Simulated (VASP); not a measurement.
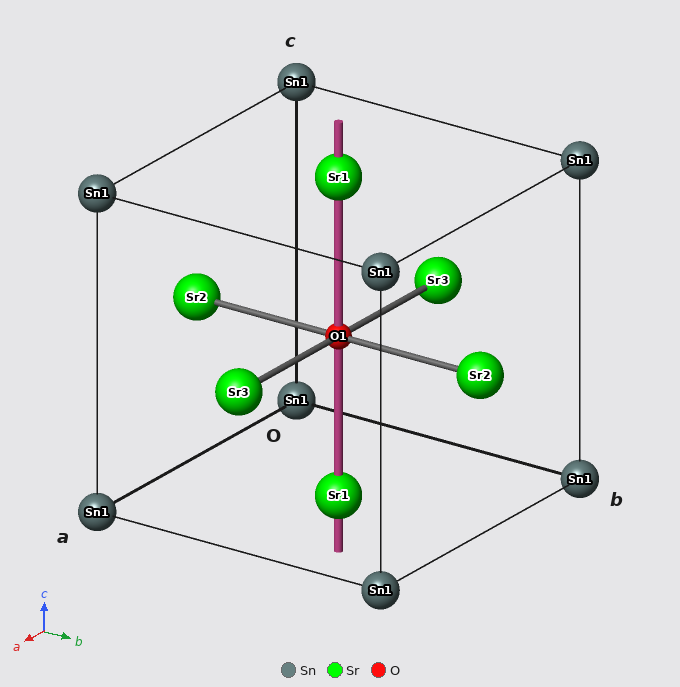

For Sr₃SnO, the geometry relaxed with VASP Kohn-Sham DFT of a periodic cell, PBE, VASP PAW PBE potentials, recommended (VASP): the coloured rod is the axis of a symmetry operation of the crystal. The drawing is computed from the coordinates (standard cell, symmetry found to 0.002 Å).

a = 5.179 Å, b = 5.179 Å, c = 5.179 Å, α = 90.00°, β = 90.00°, γ = 90.00°.

| atom | x | y | z |
| --- | --- | --- | --- |
| Sn1 | 0.0000 | 0.0000 | 0.0000 |
| Sr1 | 0.5000 | 0.5000 | 0.0000 |
| Sr2 | 0.5000 | 0.0000 | 0.5000 |
| Sr3 | 0.0000 | 0.5000 | 0.5000 |
| O1 | 0.5000 | 0.5000 | 0.5000 |

Take the operation x, y, z → −x+1, −y+1, z.

What kind of operation is it, and where does it lie?

Answer. It is a 2-fold rotation, about the line along [0 0 1] through (1/2, 1/2, 1/2).

Onto which atom does it carry each atom (up to whole multiples of a, b and c)?

Answer. Sn1 → Sn1, Sr1 → Sr1, Sr2 → Sr2, Sr3 → Sr3, O1 → O1.

What is the crystal's space group?

Answer. Pm-3m, No. 221.

Time and hardware: the PBE cell relaxation behind this (5 atoms in its input) took 2.2 min of wall time on one MPI rank of Intel Xeon Platinum 8488C (Sapphire Rapids). Command: `mpirun -np 1 vasp_std > vasp.out`. The host was shared with other jobs, which can slow a run.
